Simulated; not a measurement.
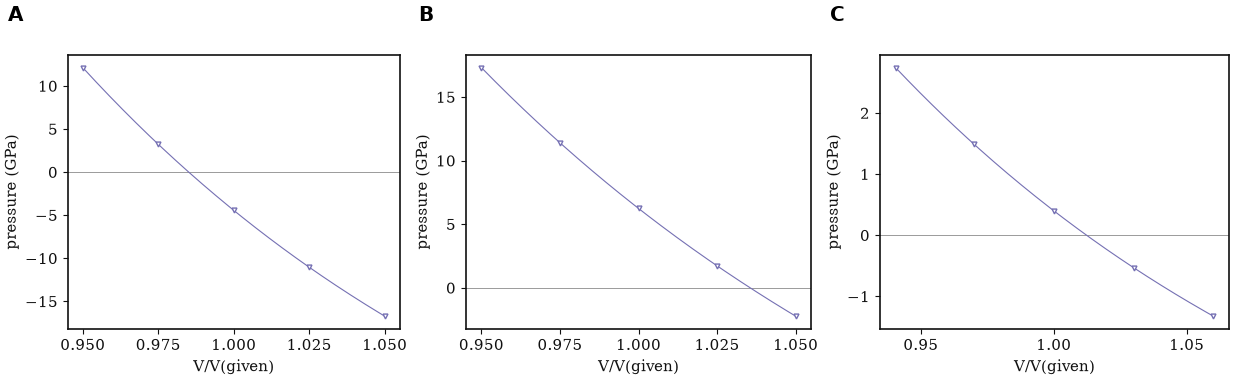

Each panel shows the pressure against V/V(given) for one of these solids: LiCl, Fm-3m (No. 225), 16.9 Å³/atom; Ru, Fm-3m (No. 225), 14.0 Å³/atom; ZnO, Fm-3m (No. 225), 9.8 Å³/atom.

How it was computed, with an electronic-structure code: periodic Kohn-Sham DFT of a crystal at fixed atoms, scaled to the stated factor times the given cell; pressure positive in compression, energy less spherical unpolarised free atoms. Level: PBE.

### Match the panels to the solids.

A is Ru (pressure from −16.7 GPa to 12.1 GPa); B is ZnO (pressure from −2.2 GPa to 17.3 GPa); C is LiCl (pressure from −1.326 GPa to 2.740 GPa).

Cost: 15 timed runs behind this took 0.92 to 8.3 s of wall time each (median 1.3 s), on one thread (processor not recorded). The program was a development build.
